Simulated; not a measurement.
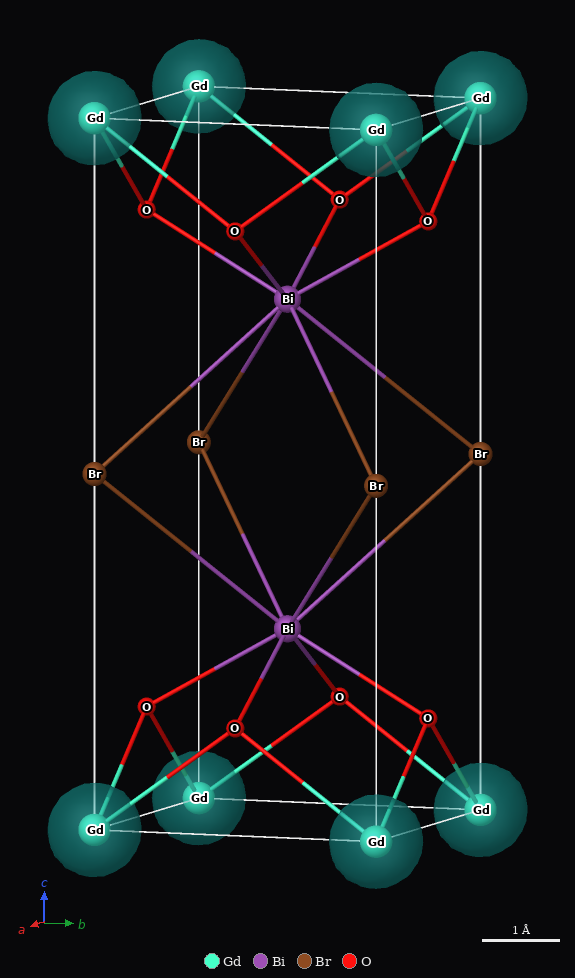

GdBi₂BrO₄. Isosurfaces of the spin density (up minus down) at +2 (teal) and −2 e/Å³ (pink), seen slightly off an axis. Sticks mark near contacts.

Space group P4/mmm; spin-polarised.

Level of theory: DFT PBE, scalar-relativistic, plane waves, PAW.

The density is the valence pseudo-density of a PAW calculation; it isn't the true density close to the nuclei.

```xyz
8
Lattice="3.9392 0.0000 0.0000 0.0000 3.9392 0.0000 0.0000 0.0000 9.3954" Properties=species:S:1:pos:R:3 pbc="T T T"
Gd    0.0000    0.0000    0.0000
Bi    1.9696    1.9696    6.8726
Bi    1.9696    1.9696    2.5229
Br    0.0000    0.0000    4.6977
O     1.9696    0.0000    7.9784
O     0.0000    1.9696    7.9784
O     1.9696    0.0000    1.4170
O     0.0000    1.9696    1.4170
```

### Describe the spin distribution.

The largest spin moments sit on Gd: +6.8 μB in one cell of 8 atoms: parallel main moments, as the calculation's own cell holds one site of this kind. The cell of the calculation (8 atoms) carries 7.0 μB of net spin moment. Only one sign reaches the isovalue.

Cost: the PBE cell relaxation behind this (8 atoms in its input) took 49 s of wall time on 8 threads of Arm Neoverse V1, with a peak memory of 0.91 GiB. Command: `dft run input.yaml --threads 8 --pin off --max-ram 14336MiB --backend cpu --events-out ev --progress --plain --runs-dir out`. The host was shared, so the time is rough. The program was a development build.
